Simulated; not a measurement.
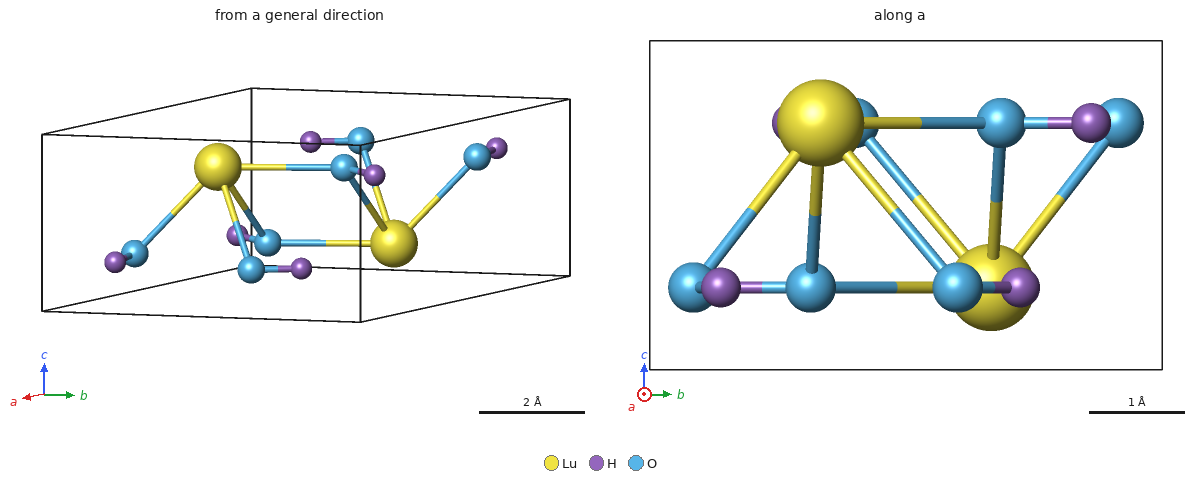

Shown here is a ball-and-stick view of the crystal, taken from a general direction and along the a axis. The edges of the conventional unit cell are marked.

Bonds shown: H–O up to 1.27 Å, Lu–O up to 2.98 Å (cut-off distances).

**Which compound is drawn?**

LuH$_{3}$O$_{3}$. The cell holds 2 Lu, 6 H, 6 O, counting shared atoms by their share.

**Describe the coordination of H.**

One O at about 1.0 Å.

**Is the bonded network molecular, chain-like, layered or three-dimensional?**

The bonds build a three-dimensional framework.

Origin of the cell: a structure listed in the Materials Project. Earlier steps of the study may have refined or changed the cell and positions. It was run through an electronic-structure code as a DFT input.

Timing: the run behind this (14 atoms in its input) took 16 s (wall time) on one thread of Arm Neoverse V2. The host was shared, and the program was a development build.
